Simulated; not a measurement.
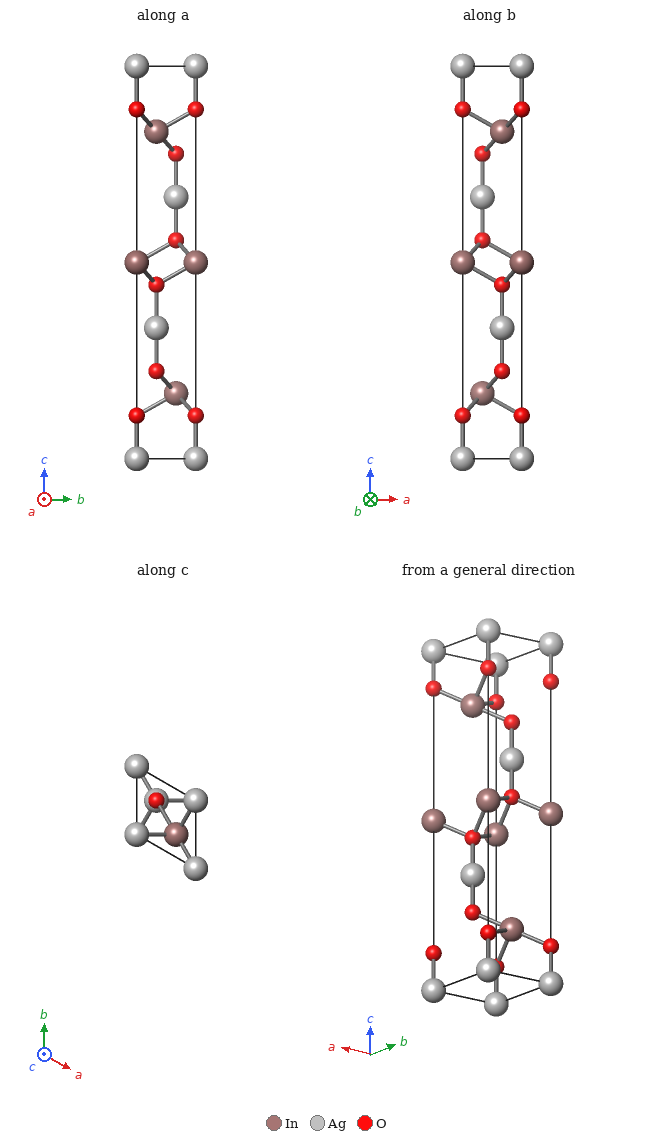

Drawn in the ball-and-stick manner and seen along the a axis, along the b axis, along the c axis and from a general direction. One conventional unit cell is outlined, and atoms on its boundary appear in each equivalent place.

Size of the cell: a = 3.277 Å, b = 3.277 Å, c = 18.878 Å, α = 90.00°, β = 90.00°, γ = 120.00°.

Connected in the drawing: Ag–O up to 2.62 Å, In–O up to 2.70 Å (cut-off distances).

### Work out the formula from the picture.

InAgO$_{2}$. The cell holds 3 In, 3 Ag, 6 O, counting shared atoms by their share.

### What kind of lattice is this?

Rhombohedral (trigonal R) lattice; the crystal system is trigonal.

### Name the space group.

R-3m (No. 166), with In on 3b, Ag on 3a and O on 6c.

### Give the prototype.

Delafossite (3R) type.

### What kind of network do the bonds form?

The bonds build a three-dimensional framework.

It derives from a structure as deposited in the Crystallography Open Database. Earlier steps of the study may have refined or changed the cell and positions. It was set up as input for a calculation with the program.

The PBE single point behind this (4 atoms in its input) lasted 0.07 s of wall time on one thread (processor not recorded). Launch command: `dft run input.yaml --threads 1 --pin off --max-ram 1331MiB --backend cpu --events-out ev --progress --plain --runs-dir out`. The program was a development build.
